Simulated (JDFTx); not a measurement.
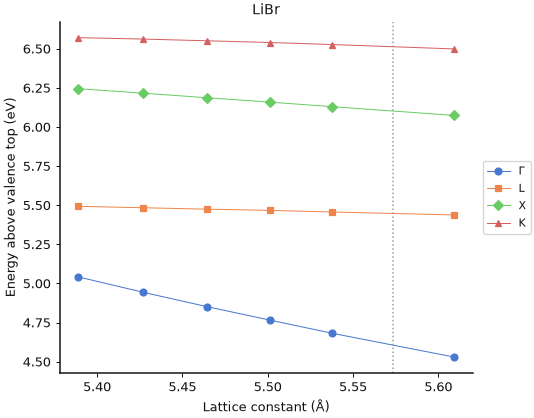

Lowest conduction level at each named k point, counted from the valence-band top at Γ. One run is left out (dotted line).

System: rocksalt LiBr, space group Fm-3m, 2 atoms in the primitive cell. The cell is scaled uniformly. Level of theory: PBEsol, PseudoDojo-SR-PBEsol-0.4.1-standard with smoothed tails, no spin polarisation, no spin-orbit coupling, 8×8×8 k mesh, 1007 eV cutoff, Fermi-Dirac smearing of 0.05 eV; code JDFTx 1.7.0 (patched build).

| cell | Γ (eV) | L (eV) | X (eV) | K (eV) | pressure (GPa) |
| --- | --- | --- | --- | --- | --- |
| a = 5.389 Å | 5.04 | 5.49 | 6.25 | 6.57 | 0.3 |
| a = 5.427 Å | 4.94 | 5.48 | 6.22 | 6.56 | −0.3 |
| a = 5.464 Å | 4.85 | 5.47 | 6.19 | 6.55 | −0.8 |
| a = 5.501 Å | 4.77 | 5.47 | 6.16 | 6.54 | −1.3 |
| a = 5.538 Å | 4.68 | 5.46 | 6.13 | 6.53 | −1.7 |
| a = 5.609 Å | 4.53 | 5.44 | 6.07 | 6.50 | −2.5 |

**What does the missing run, at a = 5.574 Å, give?**

Fits through the other points against the logarithm of the volume give 4.60 eV at Γ, 5.45 eV at L, 6.10 eV at X and 6.51 eV at K (straight lines). The run itself gives 4.60, 5.45, 6.10 and 6.51 eV, within 0.01 eV of the estimates.

**What are the deformation potentials dE/d ln V?**

Straight lines against ln V have slopes of −4.3 eV at Γ, −0.5 eV at L, −1.4 eV at X and −0.6 eV at K.

**Which of these conduction levels is lowest, and does that change?**

The lowest is the one at Γ, over the whole range, so among these points the gap stays direct.

Spin-orbit coupling is left out, which matters for Br. LDA, GGA and most meta-GGA functionals understate gaps.

Wall time of the runs with 2 atoms in the input: PBEsol equation of state (6 runs), 26 to 47 s each; PBEsol single point, 49 s. They ran on one thread of Arm Neoverse V2. Launch command: `jdftx -c 1 -i LiBr.in -o LiBr.out`. Each time covers all that its run computed. The hosts were shared, so the times are rough.
